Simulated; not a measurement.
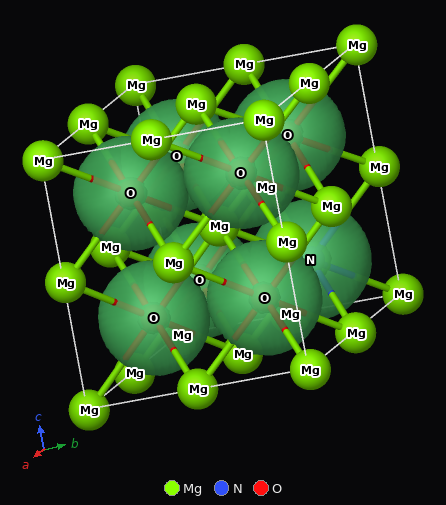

Figure. Mg8NO7 (cell charge +1, with a compensating background) (cell with a defect). Isosurface of the electron localisation function at 0.6 (green), seen slightly off an axis. Only the valence region is drawn (cores and ρ < 0.01 e/Å³ removed). Sticks mark near contacts.

The calculation used DFT PBE, scalar-relativistic, plane waves, PAW.

```cif
data_structure
_symmetry_space_group_name_H-M 'P 1'
_symmetry_Int_Tables_number 1
_cell_length_a 6.0155
_cell_length_b 6.0155
_cell_length_c 6.0155
_cell_angle_alpha 60.000
_cell_angle_beta 60.000
_cell_angle_gamma 60.000
_cell_volume 153.92
loop_
_atom_site_label
_atom_site_type_symbol
_atom_site_fract_x
_atom_site_fract_y
_atom_site_fract_z
_atom_site_occupancy
Mg1 Mg 0.99414 0.00586 0.50586 1
Mg2 Mg 0.99414 0.49414 0.50586 1
Mg3 Mg 0.50000 0.00000 0.50000 1
Mg4 Mg 0.50586 0.49414 0.50586 1
Mg5 Mg 0.99414 0.00586 0.99414 1
Mg6 Mg 0.00000 0.50000 0.00000 1
Mg7 Mg 0.50586 0.00586 0.99414 1
Mg8 Mg 0.50586 0.49414 0.99414 1
N1 N 0.25000 0.75000 0.25000 1
O1 O 0.25000 0.25000 0.25000 1
O2 O 0.75000 0.75000 0.25000 1
O3 O 0.75000 0.25000 0.25000 1
O4 O 0.25000 0.75000 0.75000 1
O5 O 0.25000 0.25000 0.75000 1
O6 O 0.75000 0.75000 0.75000 1
O7 O 0.75000 0.25000 0.75000 1
```

What do the ELF domains correspond to?

The ELF exceeds this value in one region wrapped around N (its valence shell) and seven regions wrapped around O (the valence shell of each), counted in one cell of 16 atoms. Any copies at cell faces, edges or corners count once. Profiles from the grid: Mg–O (2.08 Å): the ELF peaks at about 0.85 in the valence shell of O, 0.6 Å from its nucleus, and is about 0.30 at the midpoint. Mg–N (2.18 Å): the ELF peaks at about 0.85 in the valence shell of N, 0.7 Å from its nucleus, and is about 0.35 at the midpoint.

Time and hardware: the PBE relaxation behind this (16 atoms in its input) took 13 s (wall time) on 4 threads of Intel Xeon at 2.5 GHz (Skylake/Cascade Lake), with a peak memory of 0.5 GiB. Command: `dft run input.yaml --threads 4 --pin off --max-ram 10240MiB --backend cpu --events-out ev --progress --plain --runs-dir out`. The host was shared with other jobs. The program was a development build.
